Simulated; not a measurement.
**Mg$_{8}$AuO$_{8}$ (cell with a defect): density, localisation and related maps**

```cif
data_structure
_symmetry_space_group_name_H-M 'P 1'
_symmetry_Int_Tables_number 1
_cell_length_a 5.9920
_cell_length_b 5.9920
_cell_length_c 5.9920
_cell_angle_alpha 60.000
_cell_angle_beta 60.000
_cell_angle_gamma 60.000
_cell_volume 152.13
loop_
_atom_site_label
_atom_site_type_symbol
_atom_site_fract_x
_atom_site_fract_y
_atom_site_fract_z
_atom_site_occupancy
Mg1 Mg 0.98037 0.98010 0.97931 1
O1 O 0.26909 0.26889 0.27468 1
Mg2 Mg 0.98028 0.97998 0.56005 1
O2 O 0.26898 0.26881 0.68717 1
Mg3 Mg 0.97734 0.56894 0.97666 1
O3 O 0.26502 0.69495 0.26984 1
Mg4 Mg 0.00233 0.49895 0.49916 1
O4 O 0.25354 0.74934 0.74840 1
Mg5 Mg 0.56961 0.97697 0.97652 1
O5 O 0.69552 0.26475 0.26967 1
Mg6 Mg 0.49921 0.00219 0.49912 1
O6 O 0.74966 0.25328 0.74835 1
Mg7 Mg 0.49731 0.49705 0.00739 1
O7 O 0.74927 0.74893 0.25350 1
Mg8 Mg 0.49730 0.49702 0.49790 1
O8 O 0.74922 0.74890 0.74796 1
Au1 Au 0.13141 0.13064 0.11895 1
```

PAW files of the earlier set (soft_1); spin-polarised.

The calculation used DFT PBE, scalar-relativistic, plane waves, PAW.

Core electrons are frozen (PAW), and the valence fields are smoothed inside the atomic spheres.

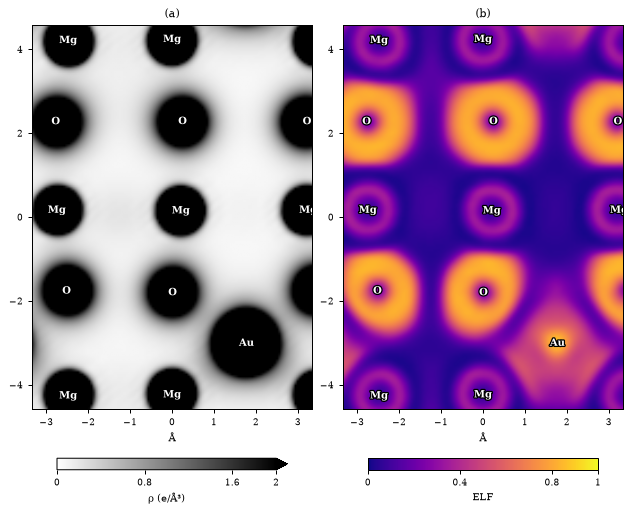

Figure 1. (a) valence electron density; (b) ELF on the (011̄) plane of the calculation cell.

> Read the bonding off the picture.

Atoms in the plane: Mg, O and Au. Mg–O (1.94 Å): ρ at the midpoint is about 0.47 e/Å³; the ELF peaks at about 0.85 in the valence shell of O, 0.7 Å from its nucleus, and is about 0.35 at the midpoint: a closed-shell, largely ionic contact. Au–O (2.13 Å): the density is about 0.69 e/Å³ at the midpoint; the ELF peaks at about 0.80 in the valence shell of O, 0.6 Å from its nucleus, and drops to about 0.15 between the two atoms. Mg–O (2.11 Å): ρ is about 0.32 e/Å³ halfway; the ELF peaks at about 0.85 in the valence shell of O, 0.6 Å from its nucleus, and is about 0.30 at the midpoint (a largely ionic contact). Between the atoms the lowest density in this plane is 0.06 e/Å³. The features right at Au lie inside the PAW spheres, where the map follows smoothed inner orbitals and isn't to be read closely.

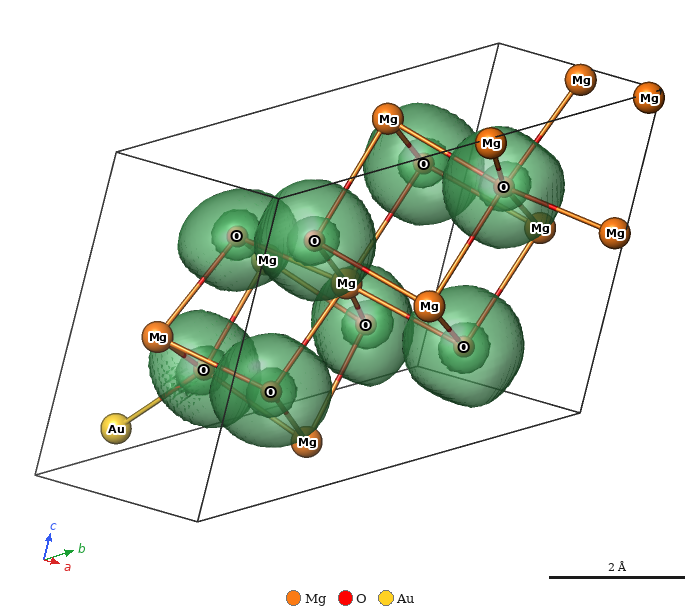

Figure 2. Isosurface of the electron localisation function at 0.7 (green), seen slightly off an axis. Core shells and regions of very low density are left out. Sticks mark near contacts.

> Describe the localisation domains.

The surface consists of eight regions wrapped around O (the valence shell of each), counted in one cell of 17 atoms. Regions shared between cells count once. Along the contacts the grid gives the following. Au–O (2.11 Å): the ELF peaks at about 0.80 in the valence shell of O, 0.6 Å from its nucleus, and drops to about 0.15 between the two atoms.

Timing: the PBE relaxation behind this (17 atoms in its input) took 40 s (wall time) on 2 threads of Intel Xeon Platinum 8488C (Sapphire Rapids), with a peak memory of 0.67 GiB. Launch command: `dft run input.yaml --threads 2 --pin off --max-ram 5120MiB --backend cpu --events-out ev --progress --plain --runs-dir out`. The host was shared, so the time is rough. The program was a development build.
